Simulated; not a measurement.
**CaF₂: density, localisation and related maps**

The calculation's input:

```
crystal:
  lattice:
    - [2.7196081871, 2.7196081871, 0.0]
    - [-2.7196081871, 2.7196081871, 0.0]
    - [0.1538442713, 0.1538442713, 5.4392163741]
  atoms:
    - { symbol: Ca, position: [0.0, 0.0, 0.0] }
    - { symbol: Ca, position: [0.5, 0.5, 0.5] }
    - { symbol: F, position: [0.5017766131, 0.0, 0.7499388948] }
    - { symbol: F, position: [-0.0017766131, 0.5, 0.7500611052] }
    - { symbol: F, position: [0.0017766131, 0.5, 0.2499388948] }
    - { symbol: F, position: [0.4982233869, 0.0, 0.2500611052] }
basis:
  ecutwfc: 500
kpoints:
  mp_grid: { grid: [6, 6, 4] }
hamiltonian:
  xc: r2scan
scf:
  occupations: { method: gaussian, width: 0.02 }
output:
  forces: true
  stress: true
  eigenvalues: true
  write_density: true
  write_potential: true
  elf: true
  volumetric_format: npy
relax:
  adjacent_minimum: "off"
  f_tol: 0.008
  max_steps: 40
```

Launched as:

```sh
dft run input.yaml --threads 1 --pin off --max-ram 2560MiB --backend cpu --events-out ev --progress --plain --runs-dir out
```

Below, planes, directions and counts refer to the conventional cell (a = 6.54 Å, b = 3.85 Å, c = 3.85 Å, α = 90.00°, β = 123.71°, γ = 90.00°).

Space group C2/m; a cell that goes back to a database of computed crystals (as listed there, or changed since), not necessarily the ambient phase.

Computed with DFT r2SCAN, scalar-relativistic, plane waves, PAW.

Core electrons are frozen (PAW), and the valence fields are smoothed inside the atomic spheres.

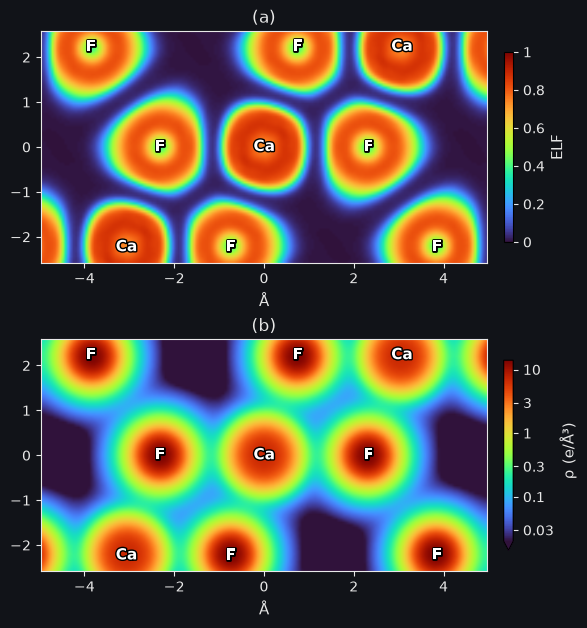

Figure 1. (a) ELF; (b) valence electron density on the (111) plane of the conventional cell.

Q: Describe what can be read from this map.

A: The plane passes through Ca and F nuclei.
Ca–F (2.32 Å): the density is about 0.24 e/Å³ at the midpoint; the ELF is about 0.05 at the midpoint; an ionic contact with no shared pair.
Between the atoms the lowest density in this plane is 0.007 e/Å³.
The features right at Ca lie inside the PAW spheres, where the map follows smoothed inner orbitals and isn't to be read closely.

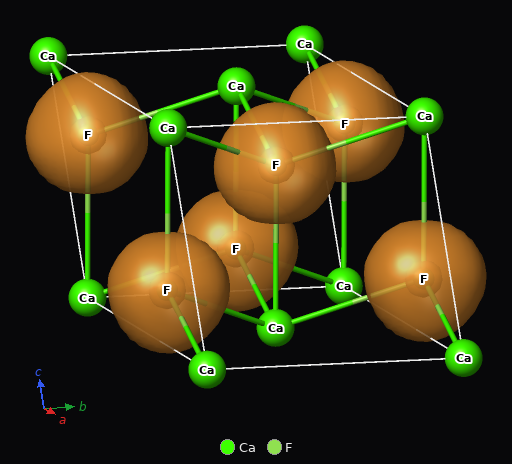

Figure 2. Isosurface of the electron localisation function at 0.65 (orange), seen slightly off an axis. Only the valence region is drawn (cores and ρ < 0.01 e/Å³ removed). Sticks mark near contacts.

Q: What do the ELF domains correspond to?

A: At this value the surface marks out four regions wrapped around F (the valence shell of each), counted in one cell of 6 atoms. Regions shared between cells count once. Profiles from the grid: Ca–F (2.39 Å): the ELF is about 0.05 at the midpoint: a closed-shell, largely ionic contact.

Q: Does the calculation give a band gap?

A: It is gapped, with a Kohn–Sham gap of 8.0 eV at the computed k-points (the band edges may lie off the mesh, which would make the gap smaller).

The r2SCAN relaxation behind this (6 atoms in its input) took 1.7 min on one thread of AMD EPYC (Zen 3), with a peak memory of 0.65 GiB. The host was shared, and the program was a development build.
